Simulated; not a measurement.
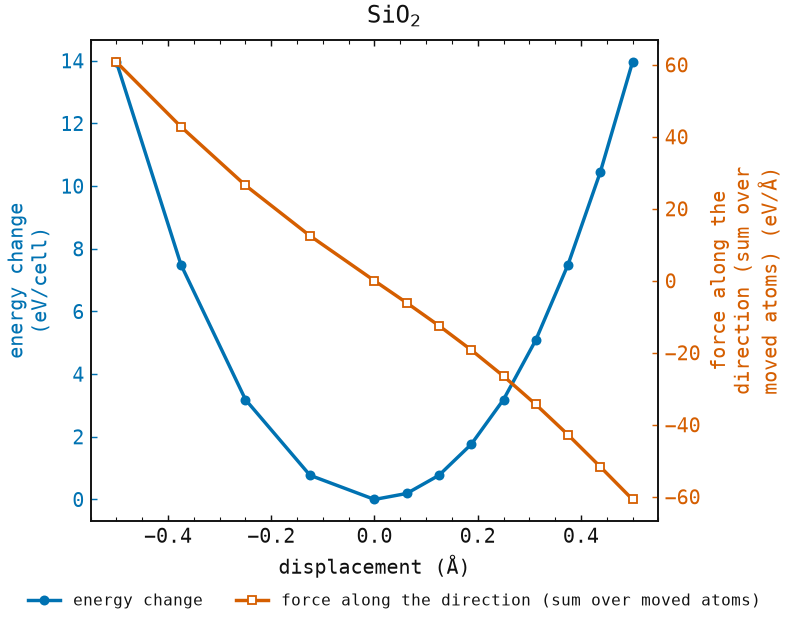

The figure shows the energy change and force along the direction (sum over moved atoms) against displacement for SiO₂, space group P6_222 (No. 180).

Structure:
```
CELL_PARAMETERS angstrom
5.10490 0.00000 0.00000
-2.55245 4.42097 0.00000
0.00000 0.00000 5.58469
ATOMIC_POSITIONS crystal
Si 0.50000 0.00000 0.00000
Si 0.50000 0.50000 0.33333
Si 0.00000 0.50000 0.66667
O 0.41593 0.20796 0.16667
O 0.20796 0.41593 0.50000
O 0.79204 0.20796 0.83333
O 0.58407 0.79204 0.16667
O 0.79204 0.58407 0.50000
O 0.20796 0.79204 0.83333
```

Method: all atoms of one element of a crystal moved along a line, all else fixed, by plane-wave density functional theory with PAW datasets, free energies less that of the undisturbed cell; scalar-relativistic. Level: PBE, no spin polarisation.

| setting | value |
| --- | --- |
| wave cutoff | 420 eV |
| k mesh | 6×6×4 |
| occupations | Gaussian |
| smearing width | 0.05 eV |
| k shift | (0, 0, 0) (mesh steps) |
| start | relaxed |
| moved element | Si |
| direction | (0.7071, −0.7071, 0) (Cartesian unit vector) |

The points at displacement −0.375, −0.125, 0.25 and 0.5 follow from computed ones by symmetry.

> Is the given structure stable along this path?

Yes: the energy rises on both sides of the starting structure, which is therefore a minimum along this path.

> How does the force along the direction (sum over moved atoms) vary with displacement?

It falls from 61 eV/Å at displacement −0.5000 Å to −61 eV/Å at 0.5000 Å, and changes sign near 0.00 Å.

> What does the calculation give for the harmonic force constant k (E = k x²/2 near the start)?

97.7 eV/Å².

Cost: 9 of the runs behind this (PBE single point; inputs of 9 atoms) needed 5.2 to 23 s of wall time each (median 15 s), on 2 threads of Arm Neoverse V1. Launch command: `dft run input.yaml --threads 2 --pin off --max-ram 5120MiB --backend cpu --events-out ev --progress --plain --runs-dir out`. The hosts were shared, so the times are rough. The program was a development build.
